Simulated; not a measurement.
A Fermi-surface calculation for CrB (Cmcm).

```cif
data_structure
_symmetry_space_group_name_H-M 'P 1'
_symmetry_Int_Tables_number 1
_cell_length_a 4.2001
_cell_length_b 4.2001
_cell_length_c 2.9320
_cell_angle_alpha 90.000
_cell_angle_beta 90.000
_cell_angle_gamma 138.604
_cell_volume 34.20
loop_
_atom_site_label
_atom_site_type_symbol
_atom_site_fract_x
_atom_site_fract_y
_atom_site_fract_z
_atom_site_occupancy
Cr1 Cr 0.85550 0.14450 0.75000 1
Cr2 Cr 0.14450 0.85550 0.25000 1
B1 B 0.56500 0.43500 0.75000 1
B2 B 0.43500 0.56500 0.25000 1
```

Level of theory: DFT PBE, scalar-relativistic, plane waves, PAW; levels and slopes on a dense k mesh at the converged density. Started with collinear moments, which vanished: the result is non-magnetic and both spins have the same bands. The levels come from a k mesh of 20×20×18 points. Unrelaxed database geometry (residual pressure −7 GPa).

Three bands cross the Fermi level; this is a three-dimensional metal. The density of states at the Fermi level is 2.9 states/eV per primitive cell. The intraband plasma frequencies along the cartesian axes x, y and z of the cell as given are 3.8, 4.8 and 5.7 eV.

Band 17: an open sheet between a filled part that runs through the repeated zones in all directions and an empty one that does so in two; weight Cr (90 %) and B (10 %).
Band 18: an open network that joins neighbouring zones in all directions (the band is filled at Γ, T and S and empty at Y, Z and R); weight Cr (90 %) and B (10 %).
Band 19: two electron pockets on the T–Y line (each 0.33 % of the zone) and specks under 0.04 % of the zone, which the mesh doesn't resolve and which may come from the interpolation; mean Fermi speed 3.0 × 10⁵ m/s; weight Cr (89 %) and B (11 %).
A pocket cut by a face of the zone is counted once with the part on the opposite face.
Weights are shares of the states' density in the atoms' Voronoi cells.

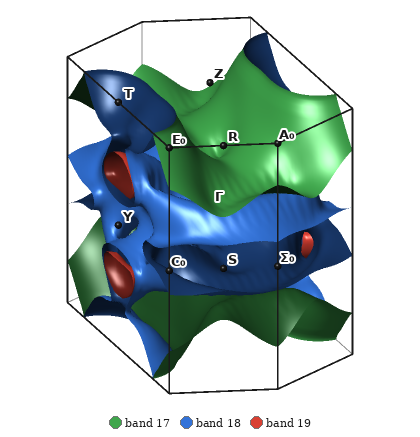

Each colour is one band. The brighter face of a sheet looks towards empty states.

The mesh is coarse (steps of 0.12 Å⁻¹). Necks and pockets thinner than about two mesh steps aren't resolved, so separate pockets may in truth be joined.

Time for the whole run: 2.5 min on 1 thread of Arm Neoverse V1, with other jobs on the host, peak memory 0.95 GiB.
